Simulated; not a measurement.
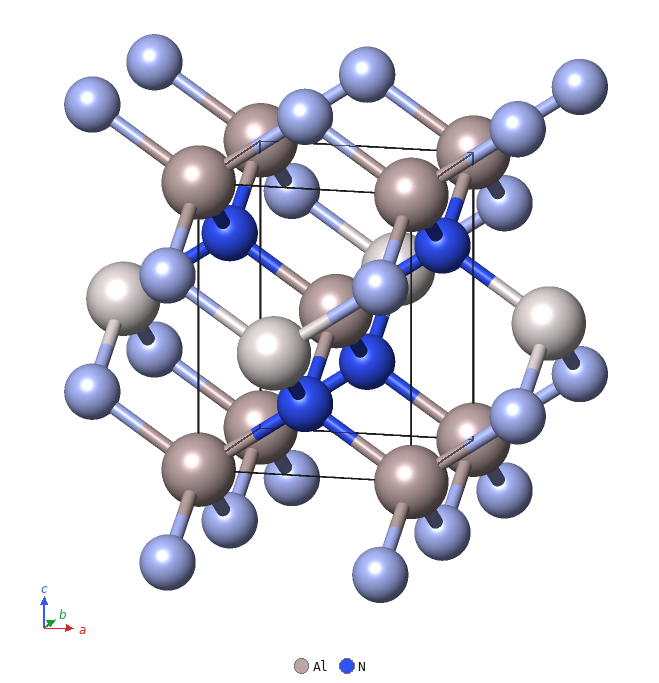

An orthographic ball-and-stick view of the structure, slightly off an axis. The wireframe shows the conventional unit cell. Bonds that leave the box are completed with the atoms at their other ends, in fainter colours.

AlN, space group I-4m2 (No. 119), a = 3.187 Å, b = 3.187 Å, c = 4.214 Å, α = 90.00°, β = 90.00°, γ = 90.00°. It goes back to a structure listed in the Materials Project. The cell was then strained or its atoms displaced on purpose. It went into a calculation with the program.

This one geometry was computed with an electronic-structure code (DFT, plane waves, PAW) at three levels of theory: PBE, HSE06 and r2SCAN. It was relaxed with r2SCAN and then strained.

**Which level gives the highest pressure at this volume, and what does that say about its equilibrium volume?**

Highest: PBE (-0.9 GPa), which points to the largest equilibrium volume. Lowest, with the smallest volume: HSE06 (-6.1 GPa). Levels within 0.5 GPa of each other can't be told apart.

**How does the band gap change with the level of theory?**

PBE: a gap of 2.99 eV, indirect; r2SCAN: a gap of 3.59 eV, indirect; HSE06: a gap of 4.19 eV, indirect.

**Collect the results in a table.**

| level | cutoff (eV) | k-mesh of the run's cell | gap (eV) | pressure (GPa) |
| --- | --- | --- | --- | --- |
| PBE | 420 | 10×10×10 | 2.99 | -0.9 |
| HSE06 | 420 | 8×8×8 | 4.19 | -6.1 |
| r2SCAN | 500 | 10×10×10 | 3.59 | -5.4 |

Gaps are taken on the k-mesh, the band path or extra points of each run.

Wall times with 2 atoms in the input: PBE single point, 0.63 s; r2SCAN single point, 1.3 s; HSE06 single point, 14 s. They ran on 4 threads of Arm Neoverse V2. Launch command: `dft run input.yaml --threads 4 --pin off --max-ram 5529MiB --backend cpu --events-out ev --progress --plain --runs-dir out`. This isn't a like-for-like benchmark. The hosts were shared with other jobs. The program was a development build.
